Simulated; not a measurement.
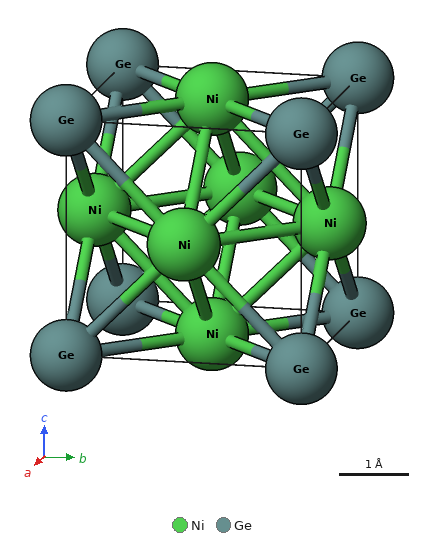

Fig. 1: The input geometry (ball-and-stick view of the cell of the calculation, seen slightly off an axis). An atom can appear more than once, as a periodic image. Near neighbours in the periodic cell (some may lie outside the picture): Ni has 4 Ge at 2.50 Å and 8 Ni at 2.50 Å; Ge has 12 Ni at 2.50 Å.

**Ni$_{3}$Ge: single-point calculation**

System: Ni$_{3}$Ge (Pm-3m, 4 atoms in the cell).
Method: DFT PBE, scalar-relativistic, plane waves, PAW, no spin polarisation.

The structure derives from a Materials Project entry. It belongs to a series of runs on one base structure; here: functional: PBE.

The program's output
```
Engine: dft, aarch64-unknown-linux-gnu
Pseudopotentials: kind: paw
Pseudopotential: Ni, paw, valence charge 18, recommended cutoff 420 eV (normal), Ni.paw
Pseudopotential: Ge, paw, valence charge 14, recommended cutoff 420 eV (normal), Ge.paw
Functional definition: PBE
  parameter kappa = 0.804
  parameter beta = 0.06672455060314922
  exchange = pbe_x(kappa = kappa, mu = beta*pi^2/3)
  correlation = pbe_c(beta = beta)
Crystal: 4 atoms, lattice volume = 43.999 Å³
Basis set: ecut = 420 eV, 847 PW (Γ), exchange–correlation on 48×48×48 points (8 copies of the dense FFT grid, shifted against one another)
Bands: 41, of which v1, the nominal top of the filled ones, is band 34 counted from 1 (33 counted from 0)
Symmetry: 48 space group operations
Space group: Pm-3m (ITA 221), of the structure as read, at distance tolerance 3.5e-5 Å
k-points: 84 of 1728
Non-local potential: Ni, projectors of the file, l = 0: 3, l = 1: 2, l = 2: 3, l = 3: 1
Non-local potential: Ge, projectors of the file, l = 0: 2, l = 1: 2, l = 2: 3, l = 3: 1
PAW form: soft (Blöchl's): semilocal exchange-correlation on the pseudo side does not see the compensation charge
PAW one-centre angular grid: Ni, 590 points (default); XC on 64 Gauss nodes
PAW one-centre angular grid: Ge, 590 points (default); XC on 64 Gauss nodes
Initial density: superposition of atomic densities (neutral atoms: chi_scale 0, normalization atom), corrected by the library's trained network
Initial wavefunctions: pseudopotential atomic-orbital guess
Functional: x = pbe(κ = 0.804, μ = 0.2195149727645171), c = pbe(β = 0.06672455060314922)
SCF iter   1: F=—  HF=-21815.244609 eV  |F-HF|=—  |Δ(HF+E_count)|=         —  Δρ=4.44e-3  dr2=8.16e-3  ethr=1.77e-3  ⟨swp⟩=5.6  Hψ=11051  notcnv=0  defer=32
preconditioner: auto → Kerker (q_TF=auto, 2.934 Å⁻¹)  [metal: Δε(μ)=0.038 eV  Ē_g=13.278 eV  σ=0.100 eV  W_gap=0.21  n_scr=18 (ndim 8)  ℏωp=37.1 eV  f_vac=0.000  D(μ)=2.03/eV (n_scr^D=18)]
SCF iter   2: F=—  HF=-21815.243911 eV  |F-HF|=—  |Δ(HF+E_count)|=   6.98e-4  Δρ=2.15e-3  dr2=2.81e-3  ethr=1.20e-5  ⟨swp⟩=2.2  Hψ=6701  notcnv=0  defer=32
SCF iter   3: F=—  HF=-21815.243399 eV  |F-HF|=—  |Δ(HF+E_count)|=   5.12e-4  Δρ=1.18e-3  dr2=7.95e-4  ethr=4.13e-6  ⟨swp⟩=2.2  Hψ=3884  notcnv=0  defer=32
SCF iter   4: F=—  HF=-21815.243221 eV  |F-HF|=—  |Δ(HF+E_count)|=   1.78e-4  Δρ=2.57e-4  dr2=3.99e-5  ethr=1.17e-6  ⟨swp⟩=2.2  Hψ=4377  notcnv=0  defer=32
SCF iter   5: F=—  HF=-21815.243176 eV  |F-HF|=—  |Δ(HF+E_count)|=   4.46e-5  Δρ=9.71e-5  dr2=2.63e-6  ethr=5.87e-8  ⟨swp⟩=2.0  Hψ=4995  notcnv=0  defer=32
SCF iter   6: F=—  HF=-21815.243176 eV  |F-HF|=—  |Δ(HF+E_count)|=   1.39e-7  Δρ=2.98e-5  dr2=2.20e-7  ethr=3.87e-9  ⟨swp⟩=2.0  Hψ=5332  notcnv=0  defer=32
SCF iter   7: F=-21815.243176 eV  HF=-21815.243176 eV  |F-HF|=3.14e-8  |Δ(HF+E_count)|=   2.04e-7  Δρ=1.20e-5  dr2=6.17e-8  ethr=1.47e-10  ⟨swp⟩=11.5  Hψ=24163  notcnv=0
SCF 1 converged in 7 iterations: F = -21815.243176 eV  dr2 = 6.17e-8
  greatest PAW one-centre occupation: 1.001 electrons in one spin orbital (limit 2), on the Ni atom at site 1 (counted from 0), in its partial waves of l = 1
SCF converged after 7 iterations
Free energy (F): -21815.243176 eV
Harris-Foulkes:  -21815.243176 eV  (|F-HF|=3.14e-8)
Internal energy: -21815.232758 eV  (E = F + TS)
E sigma→0 (E₀):  -21815.237967 eV
Entropy (-TS):   -0.010418 eV (-2.604 meV/atom)
Fermi energy:    18.741896 eV
--- Per-component energies (eV) ---
  E_band       = -831.794537
  E_kinetic    = 968.318732
  E_local      = -12171.310011  (includes V_loc(G=0)·N_el)
  E_nonlocal   = 2333.006630
  E_hartree    = 5169.149635
  E_xc         = -333.114495
  E_vxc        = -397.102672  (∫ρ·V_xc dr)
  E_paw        = -6916.989512  (= ΣΔE_a)
  E_vpaw       = -1902.998977  (= ΣTr[D̂ρ^β])
  E_aug_tail   = 0.001596  (compensation charges beyond the density's cutoff)
  E_ewald      = -10864.295333
  E_smearing   = -0.010418  (= −TS)
  E_closure    = -0.000000  (closes the sum)
  Σ components = -21815.243176   (vs F -21815.243176, Δ=0.00e0)
--- Forces (eV/Å), atoms counted from 1 ---
  atom   1  Ni    -0.00000000    -0.00000000    -0.00000000
  atom   2  Ni     0.00000000     0.00000000    -0.00000000
  atom   3  Ni    -0.00000000    -0.00000000    -0.00000000
  atom   4  Ge    -0.00000000     0.00000000    -0.00000000
  max |Σ_I F_I| component: 3.92e-29 eV/Å
--- Stress (GPa, compression-positive) ---
        8.435620       0.000000      -0.000000
       -0.000000       8.435620       0.000000
        0.000000       0.000000       8.435620
  P = ⅓ Tr σ = 8.4356 GPa (84.356 kbar)
--- Band table (eV; the first three rows and the last of 84) ---
  k-point 0: bands = ["-84.3796", "-84.3468", "-84.3468", "-44.8559", "-44.8559", "-44.8559", "-44.8041", "-44.8041", "-44.8041", "-44.6473", "-44.6473", "-44.6473", "-5.9678", "-5.9678", "-5.9530", "-5.9530", "-5.9530", "6.1428", "13.8268", "14.9034", "14.9034", "15.3287", "15.3287", "15.3287", "17.2778", "17.2778", "17.2778", "17.7326", "17.7326", "17.7326", "18.1374", "18.1374", "18.4469", "18.7725", "18.7725", "18.7725", "22.6830", "25.5897", "25.5897", "29.2519", "29.2519"]
  k-point 1: bands = ["-84.3792", "-84.3473", "-84.3468", "-44.8547", "-44.8547", "-44.8543", "-44.8045", "-44.8045", "-44.8042", "-44.6492", "-44.6482", "-44.6482", "-5.9675", "-5.9660", "-5.9531", "-5.9531", "-5.9530", "6.2217", "13.8368", "14.7579", "14.9581", "15.3149", "15.3149", "15.3483", "17.0384", "17.0384", "17.2549", "17.4590", "17.9116", "17.9116", "18.1373", "18.1440", "18.4133", "18.7726", "18.9160", "18.9160", "22.9319", "25.5857", "25.8748", "29.0023", "29.0749"]
  k-point 2: bands = ["-84.3777", "-84.3487", "-84.3468", "-44.8513", "-44.8513", "-44.8498", "-44.8056", "-44.8056", "-44.8045", "-44.6544", "-44.6504", "-44.6504", "-5.9666", "-5.9612", "-5.9531", "-5.9531", "-5.9527", "6.4547", "13.7044", "14.4453", "15.1163", "15.2676", "15.2676", "15.4044", "16.7515", "16.7515", "17.0550", "17.1897", "17.9666", "17.9666", "18.0672", "18.1324", "18.3177", "18.7728", "19.4100", "19.4100", "23.2998", "25.5744", "26.7194", "28.3938", "28.3938"]
  k-point 83: bands = ["-84.3576", "-84.3576", "-84.3576", "-44.8794", "-44.8794", "-44.8794", "-44.8019", "-44.7536", "-44.7536", "-44.7536", "-44.6165", "-44.6165", "-5.9660", "-5.9660", "-5.9660", "-5.9285", "-5.9285", "9.7054", "14.6151", "14.6151", "14.6151", "14.8662", "14.8662", "14.8662", "16.5523", "16.5523", "16.5523", "17.3829", "17.3829", "17.3829", "17.5692", "17.5692", "18.1601", "18.5370", "18.5370", "18.5370", "19.4379", "22.9365", "22.9365", "22.9365", "36.0681"]
```

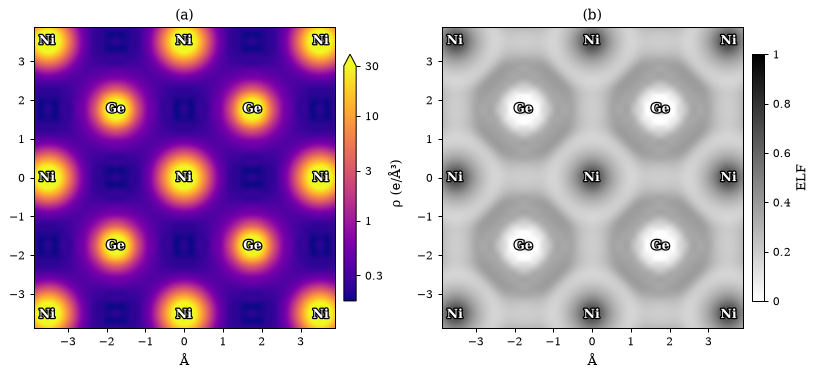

Fig. 2: (a) valence charge density (pseudo); (b) electron localisation function on the (100) plane of the conventional cell. The section cuts through Ni and Ge sites. Ni–Ge (2.50 Å): the density is about 0.36 e/Å³ at the midpoint; the ELF is about 0.35 at the midpoint, as expected for metallic bonding. Away from the nuclei the density in this plane falls to 0.17 e/Å³ at its lowest. The strong features right at Ni lie inside the PAW spheres (semicore, d or f shells) and say nothing about bonding. In a PAW calculation such maps are meaningful between the atoms, not at the nuclei.

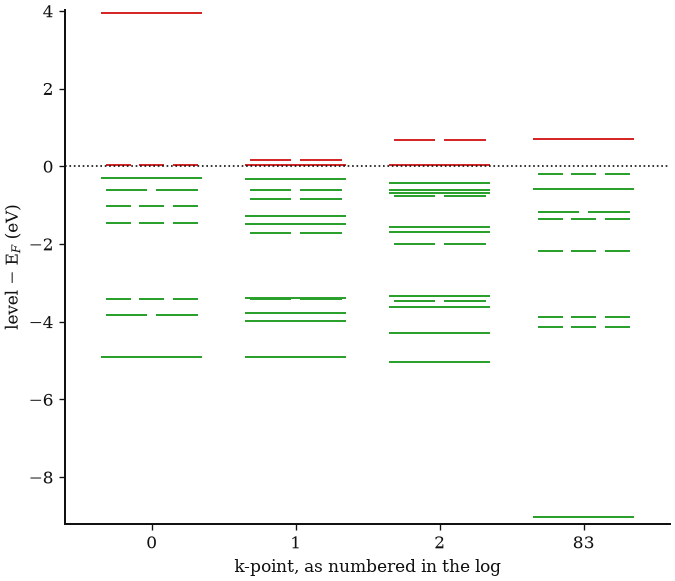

Fig. 3: Kohn–Sham levels near the Fermi level (dotted) at the few k-points that the log prints; levels within 0.02 eV of each other stand side by side. The system is metallic on the full mesh.

This output came from the following input.

Input
```yaml
crystal:
  lattice:
    - [3.5303341067, 0.0, 0.0]
    - [0.0, 3.5303341067, 0.0]
    - [0.0, 0.0, 3.5303341067]
  atoms:
    - { symbol: Ni, position: [0.5, 0.0, 0.5] }
    - { symbol: Ni, position: [0.0, 0.5, 0.5] }
    - { symbol: Ni, position: [0.5, 0.5, 0.0] }
    - { symbol: Ge, position: [0.0, 0.0, 0.0] }
basis:
  ecutwfc: 420
kpoints:
  mp_grid: { grid: [12, 12, 12] }
hamiltonian:
  xc: pbe
scf:
  occupations: { method: gaussian, width: 0.1 }
output:
  forces: true
  stress: true
  eigenvalues: true
  write_density: true
  write_potential: true
  elf: true
  volumetric_format: npy
```

Run as:
```bash
dft run input.yaml --threads 1 --pin off --max-ram 2560MiB --backend cpu --events-out ev --progress --plain --runs-dir out
```

Summary

```csv
quantity,value
outcome,converged
space group (tolerance 0.01 Å),Pm-3m (221)
electrons treated,68
free energy,−21815.2432 eV
Fermi energy,18.742 eV
gap on the k-point mesh,none (metallic)
pressure,8.44 GPa
largest force (length of the vector),under 0.001 eV/Å
hardware,"1 thread of Arm Neoverse V1, 24 GiB of memory available, shared host"
wall time,10 s
peak memory,0.4 GiB
```

Remarks

The run has no spin polarisation, so a magnetic state may lie lower. The cell is under a pressure of 8.4 GPa at this level, so it is not at its volume of zero pressure.
